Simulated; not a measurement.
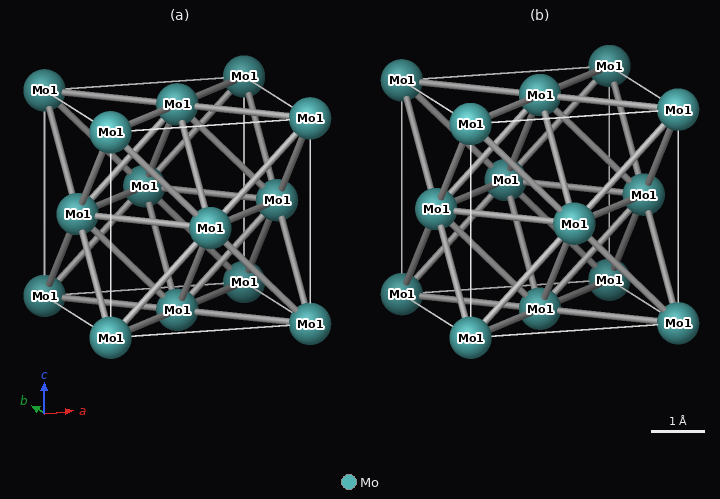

Left: a symmetric starting cell of Mo. Right: the same structure after one change, at the same scale. A ball-and-stick model of the conventional cell (4 times the calculation's cell), seen slightly off an axis. Lengths and directions refer to the drawn axes.

Level of theory: DFT PBEsol, scalar-relativistic, plane waves, PAW. Settings: plane-wave cutoff 420 eV; k-point mesh 18 × 18 × 18; occupations gaussian; smearing width 0.1 eV; no spin polarisation.

Q: What distinguishes the right structure from the left one?

A: All lengths are scaled by +4.0 % (volume +12.6 %), the atoms keeping their fractional coordinates. No relaxation follows. The starting cell wasn't computed here and needn't be at equilibrium, so the pressure needn't be due to the change alone.

Q: And its effect?

A: The pressure is −30.9 GPa (not all of it need come from the change, since the unchanged cell can be under pressure at this level too). All forces vanish by symmetry. Among the bonded contacts that change: Mo–Mo 2.850 → 2.965 Å. The space group stays Fm-3m (No. 225).

Cost: the PBEsol single point behind this took 2.1 s of wall time on one thread (processor not recorded). The command was `dft run input.yaml --threads 1 --pin off --max-ram 1331MiB --backend cpu --events-out ev --progress --plain --runs-dir out`. The program was a development build.
